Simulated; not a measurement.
# HC6 (slab): what the fields show

```cif
data_structure
_symmetry_space_group_name_H-M 'P 1'
_symmetry_Int_Tables_number 1
_cell_length_a 2.4656
_cell_length_b 2.4647
_cell_length_c 25.7843
_cell_angle_alpha 90.000
_cell_angle_beta 90.000
_cell_angle_gamma 120.013
_cell_volume 135.68
loop_
_atom_site_label
_atom_site_type_symbol
_atom_site_fract_x
_atom_site_fract_y
_atom_site_fract_z
_atom_site_occupancy
C1 C 0.66670 0.33340 0.32966 1
C2 C 0.33330 0.66660 0.32966 1
C3 C 0.24613 0.57499 0.46022 1
C4 C 0.91272 0.90818 0.46032 1
C5 C 0.57113 0.24592 0.57459 1
C6 C 0.23787 0.57918 0.58494 1
H1 H 0.23802 0.57938 0.63050 1
```

The SCF solution may not be the lowest one; the program warned that a starting moment wasn't kept; spin-polarised, but the moments vanished.

Computed with an electronic-structure code, DFT PBE+D3(BJ), scalar-relativistic, plane waves, PAW.

In a PAW calculation such maps are meaningful between the atoms, not at the nuclei.

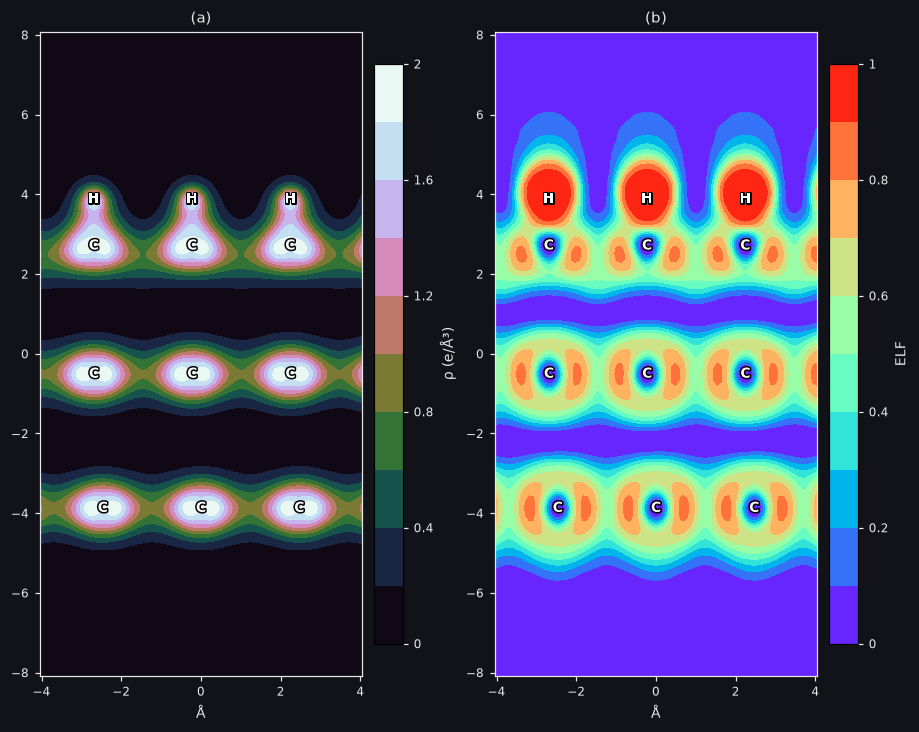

Figure 1. (a) valence charge density (pseudo); (b) ELF on the (11̄0) plane of the calculation cell, a cut from vacuum to vacuum.

Question: What do the fields say about this system?

Answer: The section cuts through C and H sites.
Atoms just off the plane (C, 0.7 Å away) can leave unmarked features too.
C–H (1.17 Å): ρ is about 1.6 e/Å³ halfway; the ELF climbs to about 1 towards the hydrogen, as it does in any bond to H: an ordinary covalent bond to hydrogen.
The density dies away to nearly zero in the vacuum.

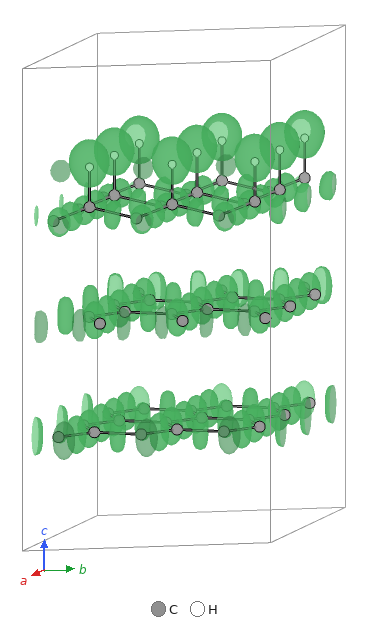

Figure 2. Isosurface of the electron localisation function at 0.85 (green), seen slightly off an axis. Only the valence region is drawn (cores and ρ < 0.01 e/Å³ removed). Sticks mark near contacts.

Question: What do the ELF domains correspond to?

Answer: At this value the surface marks out nine regions between bonded C–C atoms and one region around a hydrogen nucleus, counted in one cell of 7 atoms. Counts are for one cell; the picture repeats the cell along the surface.


 C–C (1.42 Å): the ELF peaks at about 0.95 between the atoms.

Run time: the PBE+D3(BJ) relaxation behind this (7 atoms in its input) took 25 min of wall time on one thread of Arm Neoverse V2, with a peak memory of 0.62 GiB. Launch command: `dft run input.yaml --threads 1 --pin off --max-ram 2560MiB --backend cpu --events-out ev --progress --plain --runs-dir out`. The host was shared, so the time is rough. The program was a development build.
